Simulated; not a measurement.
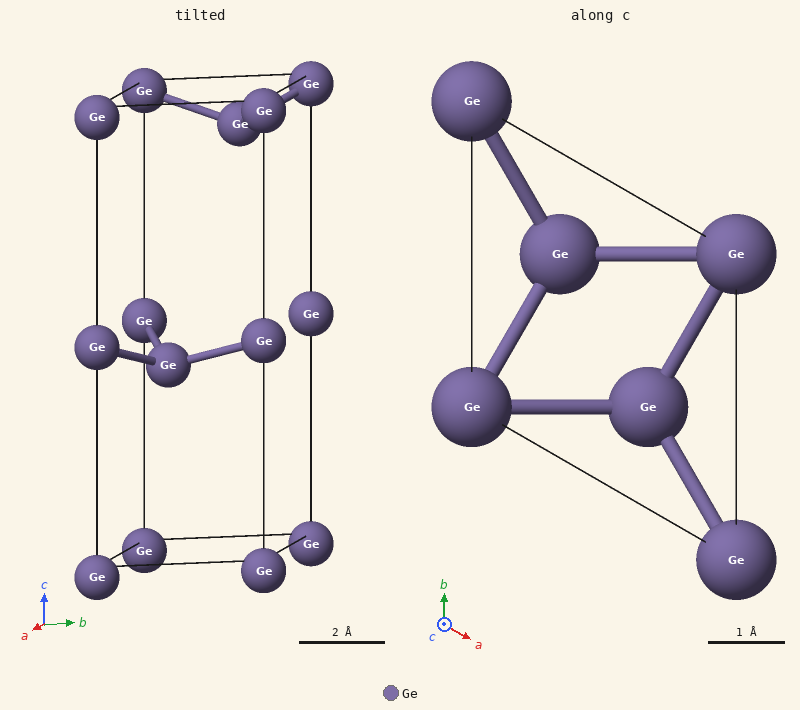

A ball-and-stick picture of a crystal structure, seen slightly off an axis and along the c axis. The parallelepiped is the conventional unit cell. Cell: a = 4.050 Å, b = 4.050 Å, c = 10.993 Å, α = 90.00°, β = 90.00°, γ = 120.00°.

The element is germanium. The symmetry is that of P6_3mc (No. 186), on a primitive hexagonal lattice. The cell holds four atoms. Each Ge is bonded to three Ge in a trigonal pyramidal arrangement at about 2.4 Å. The contacts within bonding distance build Ge layers parallel to (001).

The structure comes from a structure listed in the Materials Project. Earlier steps of the study may have refined or changed the cell and positions. It was set up as input for a calculation with the program.

The PBE+D3(BJ) cell relaxation behind this (4 atoms in its input) was stopped at its time limit after 7.6 min of wall time on one thread of AMD EPYC 7R43 (Zen 3), with a peak memory of 0.56 GiB. The host was shared with other jobs. The program was a development build.
